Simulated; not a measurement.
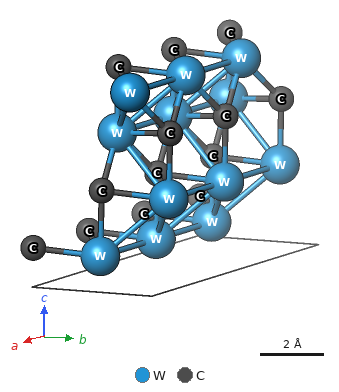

A slab of composition WC (cut from the P-6m2 phase), before the constrained relaxation. Style: ball-and-stick. Shown: the 3 × 1 repeat of the cell, outlined in the plane, without the vacuum, from a free direction.

Case: clean slab, lower half held. The slab is the (1 0 1) face of WC. 4 atoms are held fixed.

The calculation used an electronic-structure code, DFT PBEsol, scalar-relativistic, plane waves, PAW.

The input:
```yaml
crystal:
  lattice:
    - [2.8984136658, 0.0, 0.0]
    - [-1.4492068329, 3.781003892, 0.0]
    - [0.0, 0.0, 22.9443726644]
  atoms:
    - { symbol: W, position: [0.7203625333, 0.4407250665, 0.3704612074] }
    - { symbol: C, position: [0.0070896221, 0.0141792443, 0.3840968698] }
    - { symbol: W, position: [0.4407250665, 0.881450133, 0.4522751817] }
    - { symbol: C, position: [0.7274521554, 0.4549043108, 0.465910844] }
    - { symbol: W, position: [0.1610875998, 0.3221751995, 0.534089156] }
    - { symbol: C, position: [0.4478146886, 0.8956293773, 0.5477248183] }
    - { symbol: W, position: [0.881450133, 0.762900266, 0.6159031302] }
    - { symbol: C, position: [0.1681772219, 0.3363544438, 0.6295387926] }
basis:
  ecutwfc: 420
kpoints:
  mp_grid: { grid: [11, 8, 1] }
hamiltonian:
  xc: pbesol
scf:
  occupations: { method: gaussian, width: 0.1 }
output:
  forces: true
  eigenvalues: true
  write_density: true
  write_potential: true
  elf: true
  volumetric_format: npy
relax:
  adjacent_minimum: "off"
  f_tol: 0.03
  max_steps: 70
  constraints: [{ sites: [0, 1, 2, 3] }]
efield:
  axis: 3
  dipole_correction: true
  ramp_width: 0.04
```

Launched with:
```bash
dft run input.yaml --threads 2 --pin off --max-ram 5120MiB --backend cpu --events-out ev --progress --plain --runs-dir out
```

Q: What does the optimiser find from here?

A: The energy falls by 0.114 eV per cell of the calculation in 4 accepted moves (5 points after the start). Largest force component left free by the constraints: 1.1 eV/Å at the start, 0.018 eV/Å at the end. 1 step only repeated the SCF at the same geometry. The atom that moves furthest is C8 (0.11 Å at 60° to the normal (−c side)). Largest moves by element: C 0.11 Å, W 0.04 Å. The lattice vectors keep their values. Some distances before and after: W7–C8 2.191 → 2.319 Å, W7–C8 (another image) 2.191 → 2.090 Å, W5–C8 2.191 → 2.127 Å, W5–W7 2.898 → 2.854 Å. Bond angles that change, for instance: W7–C8–W7 82.8° → 87.8°, W5–C8–W7 82.8° → 85.2°.

The end point in the same view:

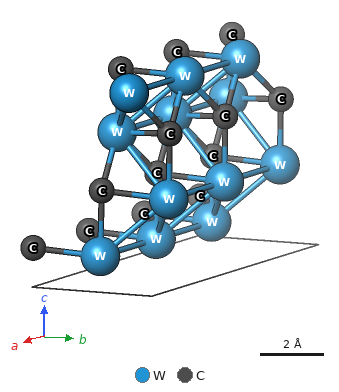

Cost: a run of the PBEsol relaxation behind this (8 atoms in its input) needed 3 min on 2 threads of Arm Neoverse V2, with a peak memory of 0.67 GiB. The host was shared with other jobs. The program was a development build.
